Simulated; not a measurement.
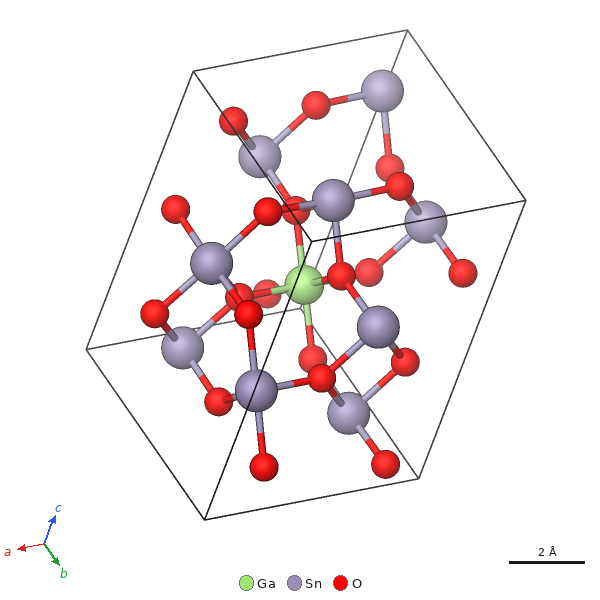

This ball-and-stick model is shown from a general direction. Lines trace the edges of the supercell. The host is SnO2, in a cell of 24 sites, and the cell carries a charge of -1.

> Name the defect and give its surroundings.

Gallium on a tin site (a substitutional impurity). It is bonded to six O in a distorted octahedral arrangement at about 2.0 Å.

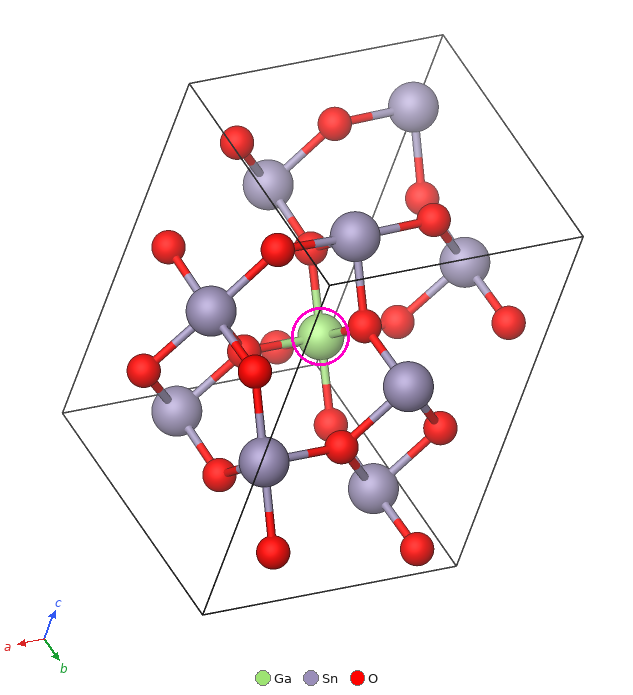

The same cell with a ring at the defect's site.

The atoms were relaxed in the host's cell with DFT PBE, scalar-relativistic, plane waves, PAW.

Timing: the PBE relaxation behind this needed 6.6 s of wall time on 8 threads of Intel Xeon 6975P-C (Granite Rapids). Shared machine; development build.
